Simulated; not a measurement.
# Geometry relaxation, with input and output: Rh (part 2 of 2)

Continued. System: Rh (P1, 4 atoms in the cell). Method: DFT LDA, scalar-relativistic, plane waves, PAW, no spin polarisation; cutoff 420 eV, 12×12×4 k-mesh, Gaussian smearing of 0.15 eV. The structure derives from a Materials Project entry. It belongs to a series of runs on one base structure; here: a zone-boundary wave of random shape, sigma 0.4 A; relaxed back.

Geometry of the input (Å; fractional positions):
```
2.6700  0.0000  0.0000
-1.3350  2.3123  0.0000
0.0000  0.0000  8.5978
Rh 0.5545  0.4290  0.4387
Rh 0.7788  0.2377  0.8113
Rh 0.4400  0.6800  0.1079
Rh 0.2266  0.6533  0.6421
```

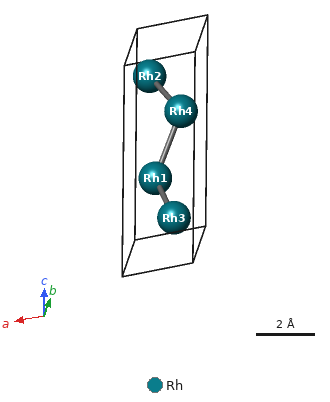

*The geometry at step 5 of the log (ball-and-stick view of the cell of the calculation, seen at an oblique angle; atoms are numbered from 1 in the order of the input).*

What the program printed, continued
```
SCF iter   1: F=—  HF=-25114.467796 eV  |F-HF|=—  |Δ(HF+E_count)|=         —  Δρ=8.97e-5  dr2=1.31e-6  ethr=7.94e-9  ⟨swp⟩=3.0  Hψ=51569  notcnv=0
preconditioner: auto → Kerker (q_TF=auto, 2.843 Å⁻¹)  [metal: Δε(μ)=0.028 eV  Ē_g=6.840 eV  σ=0.150 eV  W_gap=0.10  n_scr=24 (ndim 8)  ℏωp=30.6 eV  f_vac=0.000  D(μ)=6.32/eV (n_scr^D=78)]
SCF iter   2: F=—  HF=-25114.467796 eV  |F-HF|=—  |Δ(HF+E_count)|=   3.08e-7  Δρ=4.21e-5  dr2=3.68e-7  ethr=1.93e-9  ⟨swp⟩=1.0  Hψ=11972  notcnv=0
iter 3 did not close the SCF: its close was put off for the readings that it lacked (scf_convergence_deferred on its scf_iter line)
SCF iter   3: F=-25114.467796 eV  HF=-25114.467796 eV  |F-HF|=7.64e-9  |Δ(HF+E_count)|=   1.13e-7  Δρ=8.23e-6  dr2=1.95e-8  ethr=5.41e-10  ⟨swp⟩=2.7  Hψ=18505  notcnv=0
iter 4 did not close the SCF: its close was put off for the readings that it lacked (scf_convergence_deferred on its scf_iter line)
SCF iter   4: F=-25114.467796 eV  HF=-25114.467796 eV  |F-HF|=1.46e-10  |Δ(HF+E_count)|=   4.64e-9  Δρ=1.86e-6  dr2=5.22e-10  ethr=2.87e-11  ⟨swp⟩=2.0  Hψ=17169  notcnv=0
iter 5 did not close the SCF: its close was put off for the readings that it lacked (scf_convergence_deferred on its scf_iter line)
SCF iter   5: F=-25114.467796 eV  HF=-25114.467796 eV  |F-HF|=1.82e-11  |Δ(HF+E_count)|=  6.18e-11  Δρ=3.53e-7  dr2=3.18e-11  ethr=1.00e-12  ⟨swp⟩=2.3  Hψ=22358  notcnv=0
SCF iter   6: F=-25114.467796 eV  HF=-25114.467796 eV  |F-HF|=0.00e0  |Δ(HF+E_count)|=  1.09e-11  Δρ=1.08e-7  dr2=3.15e-12  ethr=1.00e-12  ⟨swp⟩=4.1  Hψ=50660  notcnv=0
SCF 9 converged in 6 iterations: F = -25114.467796 eV  dr2 = 3.15e-12
  greatest PAW one-centre occupation: 1.000 electrons in one spin orbital (limit 2), on the Rh atom at site 1 (counted from 0), in its partial waves of l = 0
relax step   9: F+E_penalty+E_count = -25114.46779590 eV  Δ(F+E_penalty+E_count) = -2.263e-5 eV  max|allowed force component| = 4.867e-4 eV/Å  Δτ_max = 0.0001 Å  P = +0.002 GPa  Ω = 53.109 Å³  energy of the carried Pulay correction = -2.793e-5 eV  (6 SCF iters, accepted)
Initial wavefunctions: pseudopotential atomic-orbital guess (no wavefunctions were taken with the density)
iter 1 solved again at ethr=5.34e-8 eV; its pass at ethr=3.10e-3 eV (dr2=3.63e-5 eV) is discarded
SCF iter   1: F=—  HF=-25114.467812 eV  |F-HF|=—  |Δ(HF+E_count)|=         —  Δρ=4.93e-6  dr2=1.16e-9  ethr=5.34e-8  ⟨swp⟩=3.2  Hψ=69211  notcnv=0
eigensolver tolerance schedule: the retry pair's looser diagonalisation over-reported the residual by 31450.60 of it (diagonalisation noise at 1.18 of the residual, at the tolerance the schedule requests for it); recorded, not acted on — ethr = c·dr2/N_el stays at c = 1.0e-1
SCF iter   2: F=—  HF=-25114.467813 eV  |F-HF|=—  |Δ(HF+E_count)|=   4.91e-7  Δρ=2.44e-6  dr2=2.48e-10  ethr=1.70e-12  ⟨swp⟩=3.5  Hψ=32748  notcnv=0
iter 3 did not close the SCF: its close was put off for the readings that it lacked (scf_convergence_deferred on its scf_iter line)
SCF iter   3: F=-25114.467813 eV  HF=-25114.467813 eV  |F-HF|=2.91e-11  |Δ(HF+E_count)|=  2.47e-10  Δρ=5.98e-7  dr2=2.04e-11  ethr=1.00e-12  ⟨swp⟩=1.0  Hψ=11972  notcnv=0
iter 4 did not close the SCF: its close was put off for the readings that it lacked (scf_convergence_deferred on its scf_iter line)
SCF iter   4: F=-25114.467813 eV  HF=-25114.467813 eV  |F-HF|=3.64e-12  |Δ(HF+E_count)|=  3.27e-11  Δρ=8.48e-8  dr2=8.60e-13  ethr=1.00e-12  ⟨swp⟩=1.0  Hψ=11972  notcnv=0
iter 5 did not close the SCF: its close was put off for the readings that it lacked (scf_convergence_deferred on its scf_iter line)
SCF iter   5: F=-25114.467813 eV  HF=-25114.467813 eV  |F-HF|=0.00e0  |Δ(HF+E_count)|=  3.64e-12  Δρ=1.63e-8  dr2=3.90e-14  ethr=1.00e-12  ⟨swp⟩=1.0  Hψ=11972  notcnv=0
iter 6 did not close the SCF: its close was put off for the readings that it lacked (scf_convergence_deferred on its scf_iter line)
SCF iter   6: F=-25114.467813 eV  HF=-25114.467813 eV  |F-HF|=7.28e-12  |Δ(HF+E_count)|=    0.00e0  Δρ=4.94e-9  dr2=1.01e-14  ethr=1.00e-12  ⟨swp⟩=1.0  Hψ=11972  notcnv=0
SCF iter   7: F=-25114.467813 eV  HF=-25114.467813 eV  |F-HF|=3.64e-12  |Δ(HF+E_count)|=  3.64e-12  Δρ=1.84e-9  dr2=1.19e-15  ethr=1.00e-12  ⟨swp⟩=2.1  Hψ=30690  notcnv=0
SCF 10 converged in 7 iterations: F = -25114.467813 eV  dr2 = 1.19e-15
relax step  10: F+E_penalty+E_count = -25114.46781287 eV  Δ(F+E_penalty+E_count) = -1.697e-5 eV  max|allowed force component| = 4.864e-4 eV/Å  Δτ_max = 0.0000 Å  P = -0.057 GPa  Ω = 53.109 Å³  stress off target by 7.27e-2 GPa  SCF on the basis re-selected at this cell (its energy is not comparable with the rows above)  (7 SCF iters)
```

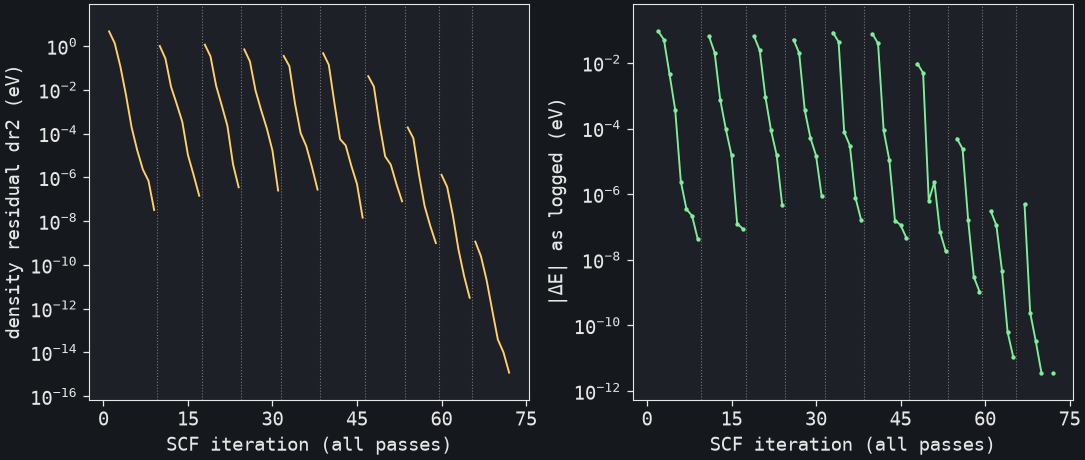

*Convergence of the self-consistent field: density residual dr2 and size of the energy change against the SCF iteration. The dotted lines part the SCF passes of the relaxation: geometry steps, rejected trials and re-solves on a re-selected basis.*

The 10 passes take 6 to 9 iterations each, 72 in all.

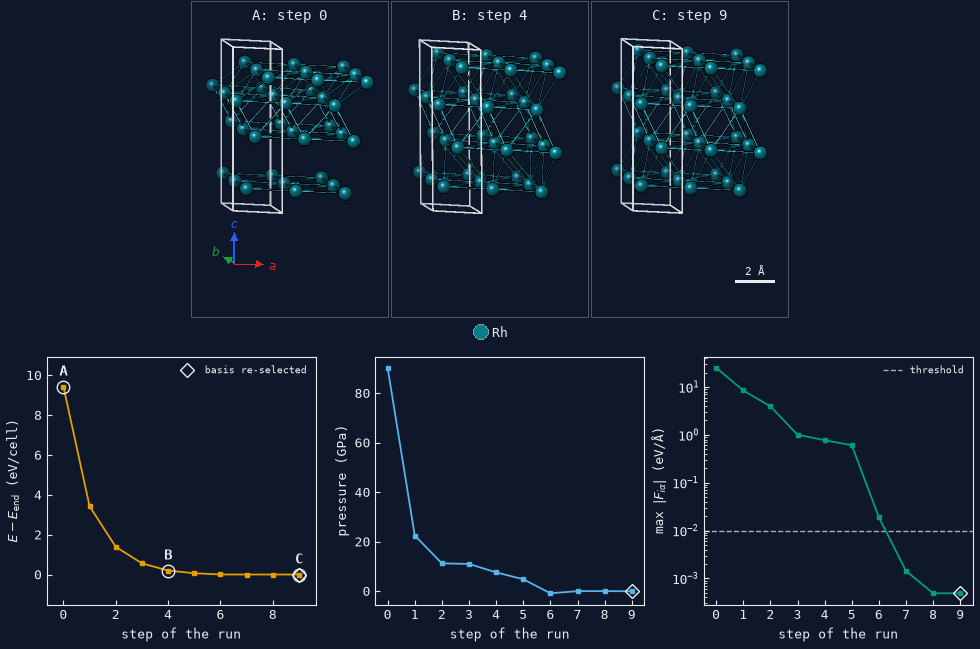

*Frames of the relaxation (ball-and-stick view of the cell of the calculation, repeated 3 × 3 × 1, seen slightly off an axis) above the curves, on which the letters mark them (the first geometry is step 0 here and step 1 in the log).*

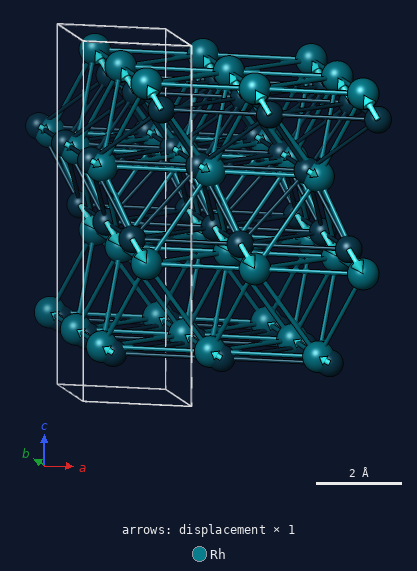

*Start (faint) and end (solid) with the displacements (without the part carried along by the change of the cell) as teal arrows, at true length (ball-and-stick view of the cell of the calculation, repeated 3 × 3 × 1, seen slightly off an axis).*

The energy falls by 9.433 eV per cell of the calculation in 8 geometry steps. The largest force component goes from 25 to 0.00049 eV/Å. The pressure goes from 90.26 to −0.06 GPa. The largest moves relative to the cell, 0.73 Å, are those of Rh1 and Rh2. Cell: a = b 2.670 → 2.668 Å (−0.1 %), c 8.598 → 8.619 Å (+0.2 %). Volume +0.1 %. Among the contacts that change: Rh1–Rh3 3.542 → 2.648 Å, Rh2–Rh4 1.857 → 2.648 Å, Rh2–Rh3 3.128 → 2.648 Å, Rh1–Rh4 2.170 → 2.648 Å. The space group (tolerance 0.01 Å) goes from P1 (No. 1) to P6_3/mmc (No. 194). A last SCF at the same geometry on a re-selected plane-wave basis shifts the energy by next to nothing (0.0 meV per cell of the calculation). (Atoms are counted from 1 in the order of the input.)

```
basis re-selected at this cell: Δ(F+E_penalty+E_count) = -1.697e-5 eV, ΔP = -0.059 GPa vs the last step (what re-selecting the basis moved, of the pressure what is left beyond the Pulay correction that the steps carried, after the strain that the cell walked since its last selection, with what the two solves' SCF thresholds leave and, on support functions, any second-order correction that the steps lacked; it is no measure of the basis error at this ecutwfc). This SCF's stress stands 7.27e-2 GPa from its target on what of the cell is left free (relax.cell.stress_tol is 1.00e-1 GPa) and its largest allowed force component is 4.86e-4 eV/Å (relax.f_tol is 1.00e-2 eV/Å): within both
SCF converged after 7 iterations
Free energy (F): -25114.467813 eV
Harris-Foulkes:  -25114.467813 eV  (|F-HF|=3.64e-12)
Internal energy: -25114.396687 eV  (E = F + TS)
E sigma→0 (E₀):  -25114.432250 eV
Entropy (-TS):   -0.071126 eV (-17.782 meV/atom)
Fermi energy:    23.193711 eV
--- Per-component energies (eV) ---
  E_band       = -298.872055
  E_kinetic    = 2298.934340
  E_local      = -6103.793936  (includes V_loc(G=0)·N_el)
  E_nonlocal   = 1441.218855
  E_hartree    = 2138.285722
  E_xc         = -884.673223
  E_vxc        = -1115.537549  (∫ρ·V_xc dr)
  E_paw        = -13855.494447  (= ΣΔE_a)
  E_vpaw       = -1096.268147  (= ΣTr[D̂ρ^β])
  E_aug_tail   = 0.002936  (compensation charges beyond the density's cutoff)
  E_ewald      = -10151.366863
  E_core_change = 2.489929  (= ΣΔE_core)
  E_smearing   = -0.071126  (= −TS)
  E_closure    = -0.000000  (closes the sum)
  Σ components = -25114.467813   (vs F -25114.467813, Δ=0.00e0)
--- Forces (eV/Å), atoms counted from 1 ---
  atom   1  Rh    -0.00041281     0.00048637     0.00001486
  atom   2  Rh    -0.00035194     0.00039009     0.00011188
  atom   3  Rh     0.00036742    -0.00045306     0.00005104
  atom   4  Rh     0.00039733    -0.00042340    -0.00017778
  max |Σ_I F_I| component: 3.71e-10 eV/Å
--- Stress (GPa, compression-positive) ---
       -0.063426       0.009388      -0.005136
        0.009388      -0.043556       0.004767
       -0.005136       0.004767      -0.064806
  P = ⅓ Tr σ = -0.0573 GPa (-0.573 kbar)
--- Band table (eV; the first three rows and the last of 292) ---
  k-point 0: bands = ["-55.7305", "-55.6615", "-55.6615", "-55.5918", "-24.0730", "-23.6525", "-23.6525", "-23.3307", "-23.3307", "-23.2701", "-23.2700", "-23.2700", "-23.2700", "-23.2155", "-23.2089", "-23.2089", "14.7736", "16.6228", "16.6461", "16.6461", "19.7718", "19.7718", "19.8365", "19.8365", "19.8376", "19.8376", "19.8939", "19.9530", "19.9541", "20.5160", "20.5172", "21.1471", "21.1473", "22.7308", "22.7309", "22.7315", "22.7317", "23.3390", "23.3397", "23.8345", "32.0959"]
  k-point 1: bands = ["-55.7253", "-55.6880", "-55.6349", "-55.5971", "-24.0415", "-23.8153", "-23.4874", "-23.3261", "-23.3261", "-23.2933", "-23.2933", "-23.2494", "-23.2467", "-23.2467", "-23.2136", "-23.2135", "14.9398", "16.0684", "16.6696", "16.8491", "19.5476", "19.7508", "19.7519", "19.8265", "19.8804", "19.8815", "20.0158", "20.0170", "20.4368", "20.4381", "20.6272", "21.3337", "21.3338", "22.2658", "22.2658", "23.0777", "23.0780", "23.2350", "23.3317", "23.3324", "32.8871"]
  k-point 2: bands = ["-55.7103", "-55.7103", "-55.6123", "-55.6123", "-23.9515", "-23.9514", "-23.3453", "-23.3453", "-23.3130", "-23.3130", "-23.3130", "-23.3130", "-23.2269", "-23.2269", "-23.2268", "-23.2268", "15.4091", "15.4092", "16.7812", "16.7813", "19.6646", "19.6646", "19.7749", "19.7749", "19.7760", "19.7760", "20.2413", "20.2413", "20.2425", "20.2425", "21.7626", "21.7626", "21.7626", "21.7627", "21.9379", "21.9379", "23.2686", "23.2687", "23.2691", "23.2692", "34.7524"]
  k-point 291: bands = ["-55.5932", "-55.5932", "-55.5611", "-55.5611", "-24.0089", "-24.0089", "-23.8990", "-23.8990", "-23.5826", "-23.5825", "-23.4887", "-23.4887", "-23.3994", "-23.3994", "-23.3464", "-23.3464", "16.5599", "16.5599", "16.9312", "16.9313", "18.3548", "18.3548", "18.5080", "18.5080", "20.1391", "20.1392", "21.0452", "21.0452", "22.9798", "22.9798", "23.1507", "23.1507", "23.7613", "23.7613", "23.9413", "23.9413", "25.3328", "25.3328", "27.7898", "27.7898", "33.1452"]
--- Relaxed structure (9 steps of the walk, 9 accepted, 1 SCFs on fresh bases) ---
  F+E_penalty+E_count = -25114.46781287 eV   max|allowed force component| = 4.864e-4 eV/Å   (the final SCF, on the basis selected at the relaxed cell)
  cell:  # Å, volume = 53.1086 Å³
    - [2.6675472972812413, -6.360331623808691e-5, 8.137413180227172e-5]
    - [-1.3338287306782926, 2.3100805331789624, -0.00010607252573338602]
    - [0.0002620393476063949, -0.00024312560093812894, 8.618504083332414]
  atoms:
    - { symbol: Rh, position: [0.66666984918086, 0.33331529454267794, 0.37500004814864907] }
    - { symbol: Rh, position: [0.6666694029079043, 0.3333246041414534, 0.8749993795404829] }
    - { symbol: Rh, position: [0.3333323398688915, 0.6666814848813979, 0.12499949774334168] }
    - { symbol: Rh, position: [0.33332840794234403, 0.66667861633447, 0.6250010745675265] }
```

Trajectory as extended XYZ (Å, eV, eV/Å), 10 frames, from step=1 to step=10
```
4
Lattice="2.6700 0.0000 0.0000 -1.3350 2.3123 0.0000 0.0000 0.0000 8.5978" Properties=species:S:1:pos:R:3:forces:R:3 step=1 energy=-25105.03512 pressure_GPa=90.26
Rh    0.9078    0.9919    3.7721    1.2165  -1.1203  -8.8149
Rh    1.7621    0.5496    6.9751   -4.6829  -4.4570  25.3359
Rh    0.2671    1.5724    0.9277    0.1132  -0.1731   0.1930
Rh   -0.2671    1.5106    5.5207    3.3533   5.7504 -16.7140
4
Lattice="2.7058 0.0142 -0.0128 -1.3406 2.3447 0.0041 -0.0414 -0.0086 8.7967" Properties=species:S:1:pos:R:3:forces:R:3 step=2 energy=-25111.04318 pressure_GPa=22.47
Rh    0.9216    0.9994    3.7464    0.7724  -0.9303  -6.1565
Rh    1.7223    0.5449    7.3237   -1.4405  -0.3071   8.5034
Rh    0.2762    1.5969    0.9509    0.1887  -0.2565   0.2817
Rh   -0.2724    1.5595    5.5548    0.4795   1.4938  -2.6287
4
Lattice="2.6742 -0.0097 -0.0163 -1.3455 2.3128 -0.0088 -0.0525 -0.0630 8.7279" Properties=species:S:1:pos:R:3:forces:R:3 step=3 energy=-25113.07946 pressure_GPa=11.22
Rh    0.9070    0.9053    3.5224    0.6277  -0.7682  -3.5727
Rh    1.6296    0.5432    7.4356   -0.9734   0.0458   3.9575
Rh    0.2842    1.5335    0.9897    0.1560  -0.2017   0.2101
Rh   -0.2686    1.4982    5.4580    0.1898   0.9242  -0.5950
4
Lattice="2.6481 -0.0185 -0.0198 -1.3401 2.2859 -0.0334 -0.0639 -0.1609 8.6649" Properties=species:S:1:pos:R:3:forces:R:3 step=4 energy=-25113.90651 pressure_GPa=10.99
Rh    0.9303    0.7747    3.3209    0.6519  -0.7951  -0.9538
Rh    1.5074    0.5370    7.5150   -0.5251  -0.0416   1.0054
Rh    0.3001    1.4808    1.0086   -0.2717   0.3825  -0.1931
Rh   -0.2495    1.4205    5.3789    0.1450   0.4542   0.1415
4
Lattice="2.6561 -0.0182 -0.0132 -1.3439 2.2942 -0.0226 -0.0426 -0.1088 8.5946" Properties=species:S:1:pos:R:3:forces:R:3 step=5 energy=-25114.27064 pressure_GPa=7.56
Rh    1.1262    0.7397    3.2525    0.7742  -0.4094  -0.6251
Rh    1.3722    0.6576    7.4765   -0.2329  -0.0937   0.4591
Rh    0.1343    1.5174    1.0375   -0.5508   0.2080  -0.0115
Rh   -0.0933    1.4195    5.3510    0.0094   0.2950   0.1774
4
Lattice="2.6696 -0.0123 0.0001 -1.3454 2.3059 -0.0068 0.0003 -0.0251 8.5382" Properties=species:S:1:pos:R:3:forces:R:3 step=6 energy=-25114.40311 pressure_GPa=4.79
Rh    1.3403    0.7457    3.2100    0.0428  -0.0667  -0.1402
Rh    1.2876    0.7855    7.4445    0.3373  -0.3382   0.6086
Rh   -0.0382    1.5506    1.0688    0.0795  -0.0148  -0.1722
Rh    0.0591    1.4552    5.3398   -0.4596   0.4197  -0.2962
4
Lattice="2.6726 -0.0033 0.0011 -1.3391 2.3102 -0.0014 0.0036 -0.0031 8.6322" Properties=species:S:1:pos:R:3:forces:R:3 step=7 energy=-25114.46673 pressure_GPa=-0.89
Rh    1.3347    0.7686    3.2381    0.0135  -0.0126  -0.0126
Rh    1.3360    0.7677    7.5525    0.0154  -0.0150   0.0158
Rh   -0.0001    1.5376    1.0785   -0.0105   0.0088  -0.0018
Rh    0.0035    1.5338    5.3946   -0.0184   0.0187  -0.0013
4
Lattice="2.6666 0.0007 0.0002 -1.3327 2.3104 -0.0003 0.0008 -0.0006 8.6191" Properties=species:S:1:pos:R:3:forces:R:3 step=8 energy=-25114.46777 pressure_GPa=-0.01
Rh    1.3339    0.7703    3.2322    0.0008  -0.0005   0.0000
Rh    1.3342    0.7701    7.5418    0.0014  -0.0009   0.0006
Rh    0.0004    1.5406    1.0773   -0.0009   0.0007  -0.0006
Rh    0.0009    1.5403    5.3868   -0.0014   0.0007   0.0000
4
Lattice="2.6675 -0.0001 0.0001 -1.3338 2.3101 -0.0001 0.0003 -0.0002 8.6185" Properties=species:S:1:pos:R:3:forces:R:3 step=9 energy=-25114.46780 pressure_GPa=0.00
Rh    1.3339    0.7699    3.2320   -0.0004   0.0005   0.0000
Rh    1.3340    0.7698    7.5412   -0.0004   0.0004   0.0001
Rh    0.0000    1.5400    1.0773    0.0004  -0.0005   0.0001
Rh    0.0001    1.5399    5.3865    0.0004  -0.0004  -0.0002
4
Lattice="2.6675 -0.0001 0.0001 -1.3338 2.3101 -0.0001 0.0003 -0.0002 8.6185" Properties=species:S:1:pos:R:3:forces:R:3 step=10 energy=-25114.46781 pressure_GPa=-0.06
Rh    1.3339    0.7699    3.2320   -0.0004   0.0005   0.0000
Rh    1.3340    0.7698    7.5412   -0.0004   0.0004   0.0001
Rh    0.0000    1.5400    1.0773    0.0004  -0.0005   0.0001
Rh    0.0001    1.5399    5.3865    0.0004  -0.0004  -0.0002
```

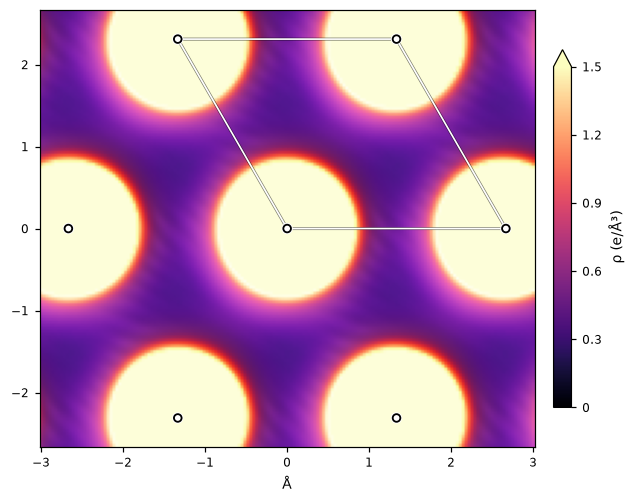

*Valence charge density (pseudo) on the (001) plane of the calculation cell. Circles mark the nuclei in the plane (Rh).*

Rh–Rh (2.67 Å): ρ at the midpoint is about 0.39 e/Å³. Away from the nuclei the density in this plane falls to 0.29 e/Å³ at its lowest. In a PAW calculation such maps are meaningful between the atoms, not at the nuclei.

Summary

| quantity | value |
| --- | --- |
| outcome | converged |
| space group (tolerance 0.01 Å) | P1 (1) → P6₃/mmc (194) |
| electrons treated | 68 |
| free energy | −25114.4678 eV |
| Fermi energy | 23.194 eV |
| gap on the k-point mesh | none (metallic) |
| pressure | −0.06 GPa |
| final volume | 53.11 Å³ |
| largest force (length of the vector) at the end | 0.001 eV/Å |
| final cell | a = 2.668 Å, b = 2.668 Å, c = 8.619 Å, α = 90.00°, β = 90.00°, γ = 120.00° |
| hardware | 1 thread of AMD EPYC (Zen 5), 64 GiB of memory available, shared host |
| wall time | 3.1 min |
| peak memory | 0.74 GiB |
